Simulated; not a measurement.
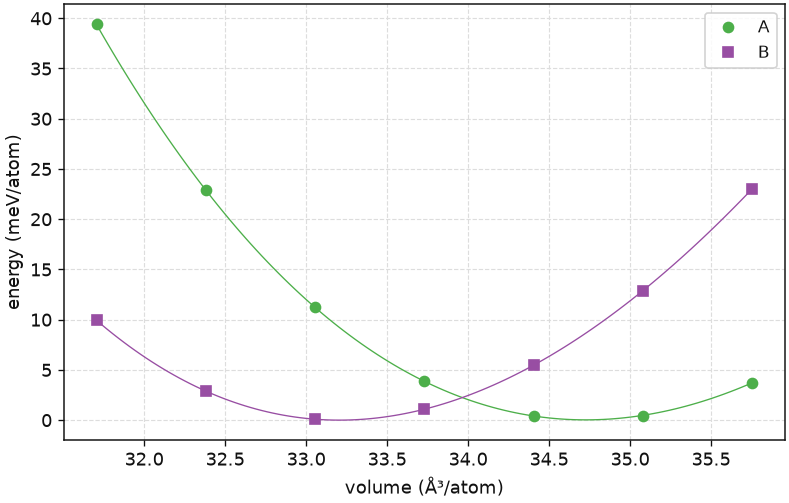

The figure compares two calculations of the energy against volume, each curve from its own zero. The first is for TePb, space group Fm-3m (No. 225).

The cell holds 2 atoms.

Method: plane-wave DFT, spinors without magnetism; energies at scaled volumes of the given cell, shape and fractions fixed, counted from the fit's minimum, third-order Birch-Murnaghan fit. Level: r2SCAN, spin-orbit coupling, no spin polarisation.

```csv
setting,value
k mesh,7×7×7
occupations,Fermi–Dirac
smearing width,0.05 eV
potentials,built-in PAW
wave cutoff,500 eV
density cutoff,2000 eV
```

In the second, the level changes from r2SCAN to PBEsol. The second calculation uses wave cutoff 420.0 eV.

> Which of A and B is the second calculation, and what did the change do?

B. The equilibrium volume falls from 34.73 to 33.20 Å³/atom (−4.4 %) and the bulk modulus rises from 40.9 to 43.2 GPa (+5.6 %).

V0 and the bulk modulus come from third-order Birch–Murnaghan fits.

Cost: 16 timed runs behind this (inputs of 2 atoms) took 4.7 to 94 s of wall time each (median 12 s), on 2 threads of Arm Neoverse V1. The hosts were shared with other jobs. The program was a development build.
